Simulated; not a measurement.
## Ga2AsP: one change and its effect

System: Ga2AsP (R3m, 4 atoms in the cell).
Method of run A: DFT PBE0, scalar-relativistic, plane waves, PAW, no spin polarisation.

The structure derives from a Materials Project entry. Text and figures count atoms from 1; the logs count them from 0 in places.

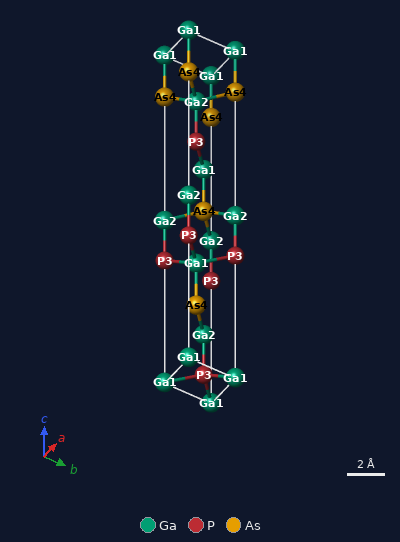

**Figure 1.** The structure (ball-and-stick view of the cell 3 times as large as that of the calculation, set on its symmetry axes, seen at an oblique angle; atoms are numbered from 1 in the order of the input). An atom can appear more than once, as a periodic image. Near neighbours in the periodic cell (some may lie outside the picture): Ga has 1 As at 2.45 Å and 3 P at 2.39 Å; Ga has 3 As at 2.42 Å and 1 P at 2.36 Å; P has 4 Ga at 2.36 to 2.39 Å; As has 4 Ga at 2.42 to 2.45 Å.

## Input, run A
```yaml
crystal:
  lattice:
    - [1.965109438, 1.134556463, 6.4172648725]
    - [-1.965109438, 1.134556463, 6.4172648725]
    - [0.0, -2.2691129261, 6.4172648725]
  atoms:
    - { symbol: Ga, position: [0.9975557, 0.9975557, 0.9975557] }
    - { symbol: Ga, position: [0.50249104, 0.50249104, 0.50249104] }
    - { symbol: P, position: [0.62501978, 0.62501978, 0.62501978] }
    - { symbol: As, position: [0.12493347, 0.12493347, 0.12493347] }
basis:
  ecutwfc: 420
kpoints:
  mp_grid: { grid: [6, 6, 6] }
hamiltonian:
  xc: pbe0
scf:
  occupations: { method: gaussian, width: 0.02 }
output:
  forces: true
  stress: true
  eigenvalues: true
```

Command:
```bash
dft run input.yaml --threads 1 --pin off --max-ram 2560MiB --backend cpu --events-out ev --progress --plain --runs-dir out
```

Hardware: 1 thread of Intel Xeon (Granite Rapids), 192 GiB of memory available, shared host.

## Output, shortened to warnings, some set-up lines, iterations and results (run A)
```
Warning: output.stress: scf.convergence.dr2_threshold = 1e-7 eV (the SCF's general default) is looser than the 4e-10 eV advised for a printed stress (1e-10 eV for each atom of the cell: 4). What an SCF threshold leaves in a stress goes as its square root, and in the free energy as the threshold itself, and one threshold admits the most on a small cell: of the crystals measured, under no hybrid …
Warning: output.stress: scf.exx.energy_threshold = 1e-6 eV is looser than the 4e-8 eV advised for a stress under a hybrid functional (1e-8 eV for each atom of the cell: 4). Every SCF of the exchange loop can meet its threshold on dr2 while the loop round them stops early: no threshold on dr2 bounds what that leaves in the stress. Set scf.exx.energy_threshold to 4e-8 eV or tighter. The threshold …
Basis set: ecut = 420 eV, 1701 PW (Γ), FFT grids on a1−a3, a2−a3, a3, exchange–correlation on 54×54×96 points (8 copies of the dense FFT grid, shifted against one another)
Symmetry: 6 space group operations
k-points: 32 of 216 (time reversal used)
Initial density: superposition of atomic densities (neutral atoms: chi_scale 0, normalization atom), corrected by the library's trained network
[...]
SCF iter   1: F=—  HF=-13179.332030 eV  |F-HF|=—  |Δ(HF+E_count)|=         —  Δρ=1.60e-3  dr2=4.43e-3  ethr=1.77e-3  ⟨swp⟩=6.6  Hψ=3657  notcnv=0
SCF iter   2: F=—  HF=-13179.331617 eV  |F-HF|=—  |Δ(HF+E_count)|=   4.12e-4  Δρ=6.21e-4  dr2=7.10e-4  ethr=9.63e-6  ⟨swp⟩=4.8  Hψ=2736  notcnv=0  defer=16
SCF iter   3: F=—  HF=-13179.331571 eV  |F-HF|=—  |Δ(HF+E_count)|=   4.62e-5  Δρ=2.80e-4  dr2=1.53e-4  ethr=1.54e-6  ⟨swp⟩=3.4  Hψ=2025  notcnv=0  defer=4
SCF iter   4: F=-13179.331607 eV  HF=-13179.331604 eV  |F-HF|=2.74e-6  |Δ(HF+E_count)|=   3.27e-5  Δρ=1.42e-4  dr2=2.84e-5  ethr=3.33e-7  ⟨swp⟩=3.4  Hψ=1909  notcnv=0  defer=2
SCF 1 stopped early in 4 iterations: F = -13179.331607 eV  dr2 = 2.84e-5
[... 13 lines ...]
SCF iter   7: F=-13182.375196 eV  HF=-13182.375196 eV  |F-HF|=3.00e-10  |Δ(HF+E_count)|=   7.46e-9  Δρ=6.46e-7  dr2=4.06e-10  ethr=1.00e-12  ⟨swp⟩=4.4  Hψ=2925  notcnv=0
SCF 3 converged in 7 iterations: F = -13182.375196 eV  dr2 = 4.06e-10
SCF iter   1: F=—  HF=-13182.375196 eV  |F-HF|=—  |Δ(HF+E_count)|=         —  Δρ=2.75e-6  dr2=4.01e-9  ethr=8.45e-10  ⟨swp⟩=6.6  Hψ=2202  notcnv=0
SCF iter   2: F=-13182.375196 eV  HF=-13182.375196 eV  |F-HF|=5.28e-11  |Δ(HF+E_count)|=  9.28e-11  Δρ=6.81e-7  dr2=4.24e-10  ethr=6.59e-12  ⟨swp⟩=4.0  Hψ=2855  notcnv=0
SCF 4 converged in 2 iterations: F = -13182.375196 eV  dr2 = 4.24e-10
  Residual-converged pass: ⟨swp⟩=2.5  Hψ=1526  notcnv=0  max |occ|·‖R‖ = 8.4e-7 eV (tolerance 8.5e-7 eV)  dr2=4.24e-10  dr2_onsite=1.12e-10  max |Δocc| = 0.0e0
hybrid outer 3: dexx = +1.569e-9 eV, tail = 1.09e-9 eV, Δε = 8.40e-5 eV (about 1.76e-5 eV left of the loop's levels), ΔF = 9.42e-5 eV/Å (tail 1.74e-4)
hybrid SCF converged: 3 outer / 15 inner (+4 warm-up), last move |dexx| = 1.57e-9 eV, tail = 1.09e-9 eV
Stability not checked: this state was not tested for a lower state beside it, because the functional holds exact exchange (a hybrid, or Hartree-Fock), whose exchange loop this test does not read (fock_operator; see scf.lower_state_search)
Free energy (F): -13182.375196 eV
Frozen-core exchange: fock
Harris-Foulkes:  -13182.375196 eV  (|F-HF|=5.28e-11)
Internal energy: -13182.375196 eV  (E = F + TS)
E sigma→0 (E₀):  -13182.375196 eV
Fermi energy:    8.223434 eV
--- Per-component energies (eV) ---
  E_band       = -505.221806
  E_kinetic    = 402.878428
  E_local      = -6394.793281  (includes V_loc(G=0)·N_el)
  E_nonlocal   = 216.219016
  E_hartree    = 3135.799538
  E_xc         = -214.458489
  E_vxc        = -197.396144  (∫ρ·V_xc dr)
  E_exx        = -184.646810  (= α·E_x^exact, valence–valence)
  E_paw        = -6268.462601  (= ΣΔE_a)
  E_vpaw       = -434.434291  (= ΣTr[D̂ρ^β])
  E_aug_tail   = -0.000234  (compensation charges beyond the density's cutoff)
  E_ewald      = -3874.173718
  E_core_change = -0.737045  (= ΣΔE_core)
  E_smearing   = -0.000000  (= −TS)
  E_closure    = 0.000000  (closes the sum)
  Σ components = -13182.375196   (vs F -13182.375196, Δ=-1.82e-12)
--- Forces (eV/Å), atoms counted from 1 ---
  atom   1  Ga     0.00000000    -0.00000000     0.00646371
  atom   2  Ga     0.00000000     0.00000000    -0.00681430
  atom   3  P     -0.00000000    -0.00000000     0.02502096
  atom   4  As     0.00000000     0.00000000    -0.02466699
  max |Σ_I F_I| component: 3.38e-6 eV/Å
--- Stress (GPa, compression-positive) ---
        0.443935       0.000000       0.000000
        0.000000       0.443935       0.000000
        0.000000       0.000000       0.416174
  P = ⅓ Tr σ = 0.4347 GPa (4.347 kbar)
```

For run B the input was changed thus:
```diff
-  mp_grid: { grid: [6, 6, 6] }
+  mp_grid: { grid: [3, 3, 3] }
```

What does this change do to the results?

The free energy of run B is 120.3 meV per atom higher, which measures how much it depends on this numerical setting. The gap on the mesh goes from 2.48 to 2.64 eV. The pressure goes from 0.43 to 1.14 GPa. The largest force goes from 0.025 to 0.056 eV/Å. The SCF takes 17 iterations against 19. The irreducible k-points go from 32 to 6. On the same kind of shared host run B took about 0.11 times as long.

## Output, shortened to warnings, some set-up lines, iterations and results (run B)
```
Warning: output.stress: scf.convergence.dr2_threshold = 1e-7 eV (the SCF's general default) is looser than the 4e-10 eV advised for a printed stress (1e-10 eV for each atom of the cell: 4). What an SCF threshold leaves in a stress goes as its square root, and in the free energy as the threshold itself, and one threshold admits the most on a small cell: of the crystals measured, under no hybrid …
Warning: output.stress: scf.exx.energy_threshold = 1e-6 eV is looser than the 4e-8 eV advised for a stress under a hybrid functional (1e-8 eV for each atom of the cell: 4). Every SCF of the exchange loop can meet its threshold on dr2 while the loop round them stops early: no threshold on dr2 bounds what that leaves in the stress. Set scf.exx.energy_threshold to 4e-8 eV or tighter. The threshold …
Basis set: ecut = 420 eV, 1701 PW (Γ), FFT grids on a1−a3, a2−a3, a3, exchange–correlation on 54×54×96 points (8 copies of the dense FFT grid, shifted against one another)
Symmetry: 6 space group operations
k-points: 6 of 27 (time reversal used)
Initial density: superposition of atomic densities (neutral atoms: chi_scale 0, normalization atom), corrected by the library's trained network
[...]
SCF iter   1: F=—  HF=-13178.796349 eV  |F-HF|=—  |Δ(HF+E_count)|=         —  Δρ=3.37e-3  dr2=8.62e-3  ethr=1.77e-3  ⟨swp⟩=8.3  Hψ=692  notcnv=0
SCF iter   2: F=—  HF=-13178.795599 eV  |F-HF|=—  |Δ(HF+E_count)|=   7.50e-4  Δρ=1.46e-3  dr2=1.53e-3  ethr=1.87e-5  ⟨swp⟩=4.8  Hψ=444  notcnv=0  defer=3
SCF iter   3: F=—  HF=-13178.795948 eV  |F-HF|=—  |Δ(HF+E_count)|=   3.49e-4  Δρ=6.43e-4  dr2=1.34e-3  ethr=3.33e-6  ⟨swp⟩=4.3  Hψ=441  notcnv=0
SCF iter   4: F=-13178.795665 eV  HF=-13178.795687 eV  |F-HF|=2.22e-5  |Δ(HF+E_count)|=   2.61e-4  Δρ=2.38e-4  dr2=5.57e-5  ethr=9.58e-8  ⟨swp⟩=4.0  Hψ=856  notcnv=0
SCF 1 stopped early in 4 iterations: F = -13178.795665 eV  dr2 = 5.57e-5
[... 10 lines ...]
SCF iter   3: F=—  HF=-13181.894012 eV  |F-HF|=—  |Δ(HF+E_count)|=   4.17e-7  Δρ=1.83e-5  dr2=1.90e-7  ethr=1.45e-9  ⟨swp⟩=3.0  Hψ=352  notcnv=0
SCF iter   4: F=—  HF=-13181.894012 eV  |F-HF|=—  |Δ(HF+E_count)|=   2.40e-7  Δρ=6.74e-6  dr2=4.44e-8  ethr=1.74e-10  ⟨swp⟩=4.2  Hψ=461  notcnv=0
SCF iter   5: F=—  HF=-13181.894012 eV  |F-HF|=—  |Δ(HF+E_count)|=   1.76e-8  Δρ=8.24e-7  dr2=1.73e-9  ethr=4.50e-11  ⟨swp⟩=3.5  Hψ=409  notcnv=0
SCF iter   6: F=-13181.894012 eV  HF=-13181.894012 eV  |F-HF|=1.91e-10  |Δ(HF+E_count)|=   6.29e-9  Δρ=7.06e-7  dr2=4.09e-10  ethr=1.00e-12  ⟨swp⟩=4.0  Hψ=550  notcnv=0
SCF 3 converged in 6 iterations: F = -13181.894012 eV  dr2 = 4.09e-10
  Residual-converged pass: ⟨swp⟩=2.0  Hψ=250  notcnv=0  max |occ|·‖R‖ = 5.7e-7 eV (tolerance 6.3e-7 eV)  dr2=4.09e-10  dr2_onsite=1.26e-10  max |Δocc| = 0.0e0
hybrid outer 2: dexx = +3.550e-6 eV, tail = 7.49e-8 eV, Δε = 3.41e-3 eV (about 1.22e-4 eV left of the loop's levels), ΔF = 1.65e-3 eV/Å (tail 7.92e-4)
hybrid SCF converged: 2 outer / 13 inner (+4 warm-up), last move |dexx| = 3.55e-6 eV, tail = 7.49e-8 eV
Stability not checked: this state was not tested for a lower state beside it, because the functional holds exact exchange (a hybrid, or Hartree-Fock), whose exchange loop this test does not read (fock_operator; see scf.lower_state_search)
Free energy (F): -13181.894012 eV
Frozen-core exchange: fock
Harris-Foulkes:  -13181.894012 eV  (|F-HF|=1.91e-10)
Internal energy: -13181.894012 eV  (E = F + TS)
E sigma→0 (E₀):  -13181.894012 eV
Fermi energy:    8.266058 eV
--- Per-component energies (eV) ---
  E_band       = -502.966234
  E_kinetic    = 404.157145
  E_local      = -6397.963252  (includes V_loc(G=0)·N_el)
  E_nonlocal   = 217.019000
  E_hartree    = 3138.608247
  E_xc         = -214.419698
  E_vxc        = -197.388168  (∫ρ·V_xc dr)
  E_exx        = -184.785765  (= α·E_x^exact, valence–valence)
  E_paw        = -6269.598692  (= ΣΔE_a)
  E_vpaw       = -436.436641  (= ΣTr[D̂ρ^β])
  E_aug_tail   = -0.000234  (compensation charges beyond the density's cutoff)
  E_ewald      = -3874.173718
  E_core_change = -0.737045  (= ΣΔE_core)
  E_smearing   = -0.000000  (= −TS)
  E_closure    = 0.000000  (closes the sum)
  Σ components = -13181.894012   (vs F -13181.894012, Δ=-1.82e-12)
--- Forces (eV/Å), atoms counted from 1 ---
  atom   1  Ga     0.00000000    -0.00000000     0.05434909
  atom   2  Ga     0.00000000    -0.00000000     0.02504038
  atom   3  P      0.00000000     0.00000000    -0.02353313
  atom   4  As     0.00000000     0.00000000    -0.05615256
  max |Σ_I F_I| component: 2.96e-4 eV/Å
--- Stress (GPa, compression-positive) ---
        2.104565       0.000000       0.000000
        0.000000       2.104565       0.000000
        0.000000       0.000000      -0.777949
  P = ⅓ Tr σ = 1.1437 GPa (11.437 kbar)
```

## The two runs side by side

| quantity | run A | run B |
| --- | --- | --- |
| outcome | converged | converged |
| free energy per atom (eV) | −3295.5938 | −3295.4735 |
| gap on the mesh (eV) | 2.48 | 2.64 |
| pressure (GPa) | 0.43 | 1.14 |
| largest force (eV/Å) | 0.025 | 0.056 |
| SCF iterations | 19 | 17 |
| irreducible k-points | 32 | 6 |
| plane waves at Γ | 1701 | 1701 |
| wall time (shared host) | 3.1 min | 20 s |

For both runs: Warnings: the exchange loop's threshold is looser than advised for the stress; the SCF threshold is looser than advised for the printed stress.
